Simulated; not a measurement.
## MoTe2: 5 runs along one coordinate

System: MoTe2 (6 atoms in the cell).
Method: DFT r2SCAN, scalar-relativistic, plane waves, PAW, no spin polarisation.

The 5 runs differ only in the geometry, by a strain of the cell at fixed fractional positions. Against run 3, the strain is εzz = η. The structure derives from an entry of the Crystallography Open Database.

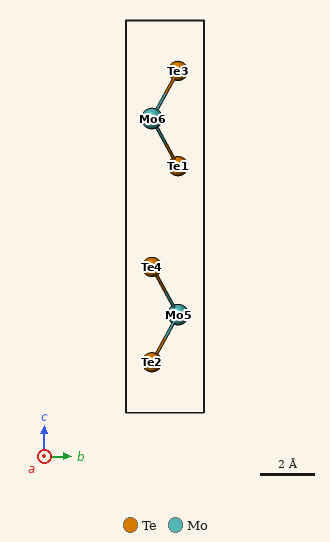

Figure 1. The structure of run 3 (ball-and-stick view of the cell of the calculation, along the a axis; atoms are numbered from 1 in the order of the input). An atom can appear more than once, as a periodic image.

## Input of run 3
```yaml
crystal:
  lattice:
    - [3.3853679563, 0.0, 0.0]
    - [-1.6926839782, 2.9318146513, 0.0]
    - [0.0, 0.0, 14.7262210532]
  atoms:
    - { symbol: Te, position: [0.3333333333, 0.6666666667, 0.628483955] }
    - { symbol: Te, position: [0.6666666667, 0.3333333333, 0.128483955] }
    - { symbol: Te, position: [0.3333333333, 0.6666666667, 0.871516045] }
    - { symbol: Te, position: [0.6666666667, 0.3333333333, 0.371516045] }
    - { symbol: Mo, position: [0.3333333333, 0.6666666667, 0.25] }
    - { symbol: Mo, position: [0.6666666667, 0.3333333333, 0.75] }
basis:
  ecutwfc: 500
kpoints:
  mp_grid: { grid: [12, 12, 2] }
hamiltonian:
  xc: r2scan
scf:
  occupations: { method: gaussian, width: 0.05 }
output:
  forces: true
  stress: true
  eigenvalues: true
```

Command:
```bash
dft run input.yaml --threads 2 --pin off --max-ram 5120MiB --backend cpu --events-out ev --progress --plain --runs-dir out
```

Run 2 differs from it as follows:
```diff
-    - [0.0, 0.0, 14.7262210532]
+    - [0.0, 0.0, 14.3580655269]
```

## Results, with one run withheld

| run | strain parameter η (%) | free energy per atom, from the lowest run given (meV) | pressure (GPa) | gap on the mesh (eV) |
| --- | --- | --- | --- | --- |
| 1 | −5.0000 | 140.30 | 20.13 | 1.10 |
| 2 | −2.5000 | ? | ? | ? |
| 3 | 0.0000 | 22.16 | 11.10 | 1.04 |
| 4 | 2.5000 | 0.52 | 7.45 | 0.96 |
| 5 | 5.0000 | 0.00 | 4.28 | 0.84 |

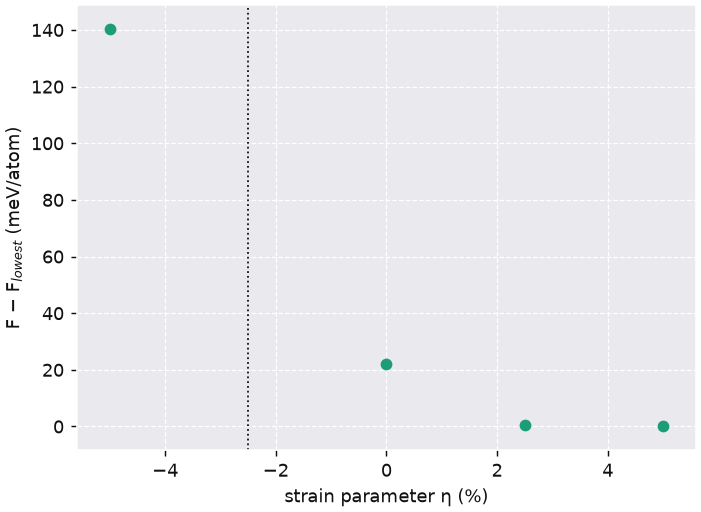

Figure 2. Free energy per atom of the runs given; the dotted line marks run 2.

What should run 2 give?

A quadratic polynomial in the coordinate, fitted to the 4 runs given, misses them by at most 0.84 meV per atom. With x = η − 0.6250, it reads F = 14.786 − 11.615 x + 1.8987 x² (meV per atom). At run 2 it gives 69.62 meV per atom, and the run itself gives 67.73. The fit has its minimum at η = 3.6837 %. The gap on the mesh lies between 0.84 eV (run 5) and 1.14 eV (run 2); run 2 has 1.14 eV. These are gaps of this functional on this mesh, which can miss the band edges; they aren't the measured gap.

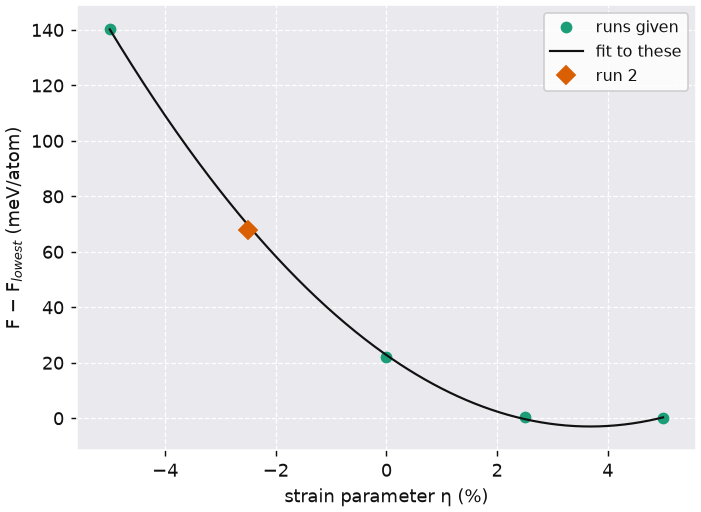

Figure 3. The fit and the withheld run.

## Output, shortened to warnings, some set-up lines, iterations and results (run 2)
```
Basis set: ecut = 500 eV, 3629 PW (Γ), exchange–correlation on 100×100×432 points (64 copies of the dense FFT grid, shifted against one another)
Symmetry: 24 space group operations
k-points: 38 of 288
Initial density: superposition of atomic densities (neutral atoms: chi_scale 0, normalization atom), corrected by the library's trained network
[...]
SCF iter   1: F=—  HF=-37915.376685 eV  |F-HF|=—  |Δ(HF+E_count)|=         —  Δρ=7.05e-3  dr2=5.41e-2  dr2_τ=3.98e-2  ethr=1.77e-3  ⟨swp⟩=7.7  Hψ=8418  notcnv=0  defer=1
SCF iter   2: F=—  HF=-37915.468957 eV  |F-HF|=—  |Δ(HF+E_count)|=   9.23e-2  Δρ=3.78e-3  dr2=1.24e-2  dr2_τ=2.60e-3  ethr=5.88e-5  ⟨swp⟩=2.2  Hψ=3643  notcnv=0  defer=119
SCF iter   3: F=—  HF=-37915.474576 eV  |F-HF|=—  |Δ(HF+E_count)|=   5.62e-3  Δρ=2.25e-3  dr2=3.10e-3  dr2_τ=2.74e-4  ethr=1.35e-5  ⟨swp⟩=2.1  Hψ=2423  notcnv=0  defer=43
SCF iter   4: F=—  HF=-37915.478202 eV  |F-HF|=—  |Δ(HF+E_count)|=   3.63e-3  Δρ=2.53e-4  dr2=8.24e-5  dr2_τ=5.59e-6  ethr=3.37e-6  ⟨swp⟩=2.0  Hψ=2921  notcnv=0  defer=43
SCF iter   5: F=—  HF=-37915.478348 eV  |F-HF|=—  |Δ(HF+E_count)|=   1.46e-4  Δρ=7.49e-5  dr2=7.93e-6  dr2_τ=2.50e-7  ethr=8.96e-8  ⟨swp⟩=2.0  Hψ=2693  notcnv=0  defer=43
SCF iter   6: F=—  HF=-37915.478358 eV  |F-HF|=—  |Δ(HF+E_count)|=   9.45e-6  Δρ=1.76e-5  dr2=2.99e-7  dr2_τ=2.37e-8  ethr=8.62e-9  ⟨swp⟩=2.0  Hψ=2693  notcnv=0  defer=43
SCF iter   7: F=-37915.478358 eV  HF=-37915.478358 eV  |F-HF|=1.19e-8  |Δ(HF+E_count)|=   4.17e-7  Δρ=3.39e-6  dr2=1.31e-8  dr2_τ=6.11e-10  ethr=1.09e-10  ⟨swp⟩=8.5  Hψ=8529  …
SCF 1 converged in 7 iterations: F = -37915.478358 eV  dr2 = 1.31e-8
SCF converged after 7 iterations
Free energy (F): -37915.478358 eV
Harris-Foulkes:  -37915.478358 eV  (|F-HF|=1.19e-8)
Internal energy: -37915.478358 eV  (E = F + TS)
E sigma→0 (E₀):  -37915.478358 eV
Fermi energy:    13.646269 eV
--- Per-component energies (eV) ---
  E_band       = -1151.522311
  E_kinetic    = 1623.769940
  E_local      = -8069.190520  (includes V_loc(G=0)·N_el)
  E_nonlocal   = -951.789606
  E_hartree    = 4507.104802
  E_xc         = -825.929253
  E_vxc        = -970.812663  (∫ρ·V_xc dr)
  E_paw        = -25183.680359  (= ΣΔE_a)
  E_vpaw       = -1859.327239  (= ΣTr[D̂ρ^β])
  E_aug_tail   = -0.000126  (compensation charges beyond the density's cutoff)
  E_vtau       = 61.620264  (kinetic-family band-sum trace: ∫τ·v_τ [+ j·A + Jᵃ·Aᵃ] dr)
  E_ewald      = -9016.460250
  E_core_change = 0.697015  (= ΣΔE_core)
  E_smearing   = -0.000000  (= −TS)
  E_closure    = 0.000000  (closes the sum)
  Σ components = -37915.478358   (vs F -37915.478358, Δ=0.00e0)
--- Forces (eV/Å), atoms counted from 1 ---
  atom   1  Te    -0.00000000    -0.00000000    -1.85673788
  atom   2  Te     0.00000000     0.00000000    -1.85673788
  atom   3  Te     0.00000000    -0.00000000     1.85673788
  atom   4  Te     0.00000000     0.00000000     1.85673788
  atom   5  Mo    -0.00000000    -0.00000000     0.00000000
  atom   6  Mo     0.00000000     0.00000000     0.00000000
  max |Σ_I F_I| component: 2.22e-16 eV/Å
--- Stress (GPa, compression-positive) ---
       15.255976      -0.000000       0.000000
       -0.000000      15.255976       0.000000
        0.000000       0.000000      15.398366
  P = ⅓ Tr σ = 15.3034 GPa (153.034 kbar)
```

Time and hardware: 5 timed runs behind this (r2SCAN single point; inputs of 6 atoms) took 26 to 34 s of wall time each (median 27 s), on 2 threads of Intel Xeon at 2.5 GHz (Skylake/Cascade Lake). The hosts were shared with other jobs. The program was a development build.
